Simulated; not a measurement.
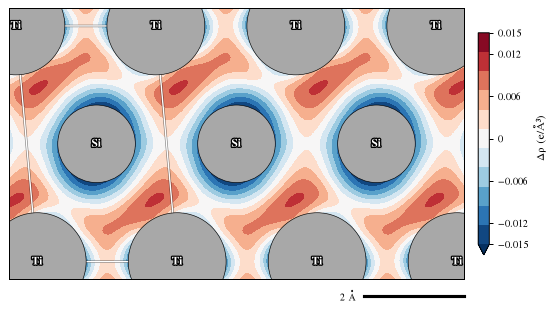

TiSi. Difference of the valence pseudo-densities of two functionals at the same geometry, on the (011̄) plane of the calculation cell: HSESOL less B3LYP.

Space group Cmmm; a cell that goes back to a database of computed crystals (as listed there, or changed since), not necessarily the ambient phase.

Both computed with an electronic-structure code (plane waves, PAW), on the same k-point mesh. Grey discs cover the atomic cores.

### What does the difference map show?

Against B3LYP, HSESOL gives less density around Si (−0.007 e/Å³ on average at 0.9 Å from the nucleus) and a change of +0.008 e/Å³ at the midpoint of Ti–Si.

Two timed runs behind this (inputs of 2 atoms) needed 31 s of wall time each, on one NVIDIA H100 GPU, with 2 threads of AMD EPYC 7R13 (Zen 3). The hosts were shared with other jobs. The program was a development build.
